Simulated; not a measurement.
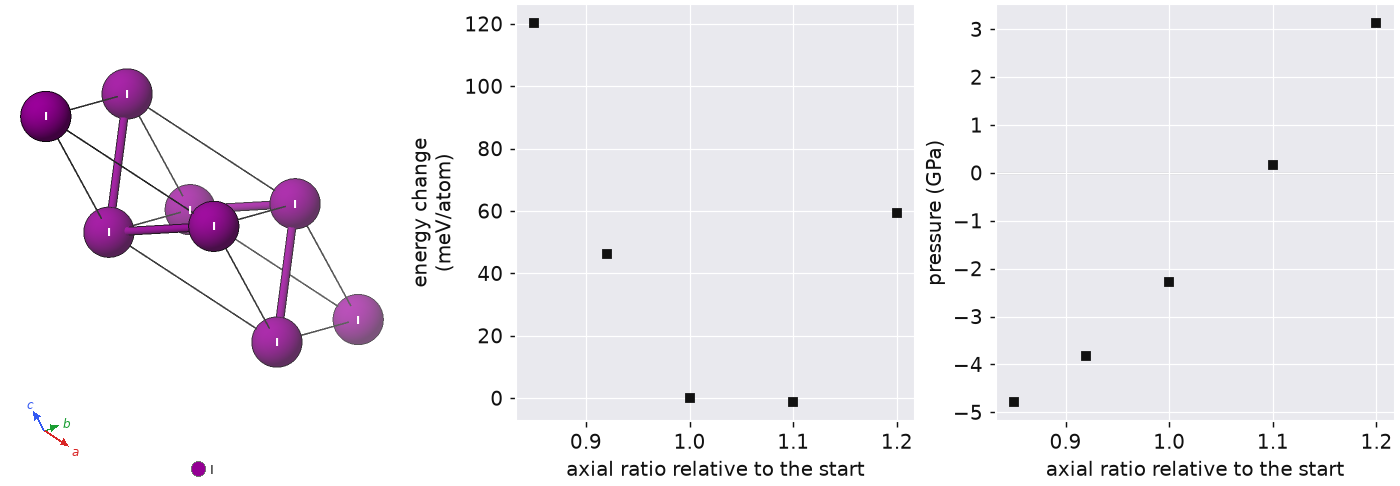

How it was computed, with an electronic-structure code: deformation of a crystal at fixed volume, lengths along the axis scaled against those across it, fractional coordinates fixed, by plane-wave density functional theory with PAW datasets, free energies less that of the undisturbed cell, pressure positive in compression; scalar-relativistic. Level: LDA, no spin polarisation.

```
       setting                              value
   wave cutoff                             420 eV
        k mesh                           22×22×22
   occupations                           Gaussian
smearing width                            0.15 eV
       k shift             (0, 0, 0) (mesh steps)
         start                           as given
          path                         tetragonal
axis direction  (0, 0, 1) (Cartesian unit vector)
```

Starting cell:
```
CELL_PARAMETERS angstrom
-1.61746 1.61746 4.26481
1.61746 -1.61746 4.26481
1.61746 1.61746 -4.26481
ATOMIC_POSITIONS crystal
I 0.00000 0.00000 0.00000
```

Figure. Energy change and pressure against relative axial ratio for I, space group I4/mmm (No. 139). The cell is drawn beside the plot.

The energy change is 120 meV/atom at relative axial ratio 0.85 and 59 meV/atom at 1.20; the lowest computed point is at relative axial ratio 1.10 (−1 meV/atom). The pressure rises from −4.787 GPa at relative axial ratio 0.85 to 3.123 GPa at 1.20, and changes sign near 1.09.

Caveats: no spin polarisation, a magnetic state may lie lower; reference crystal is not relaxed; the atomic fractions, and in a volume scan the shape, are frozen while scaling, which makes layered, chain and framework solids too stiff.

Run times: 5 of the runs behind this (LDA single point) took 38 to 56 s of wall time each (median 41 s), on one thread (processor not recorded). The program was a development build.
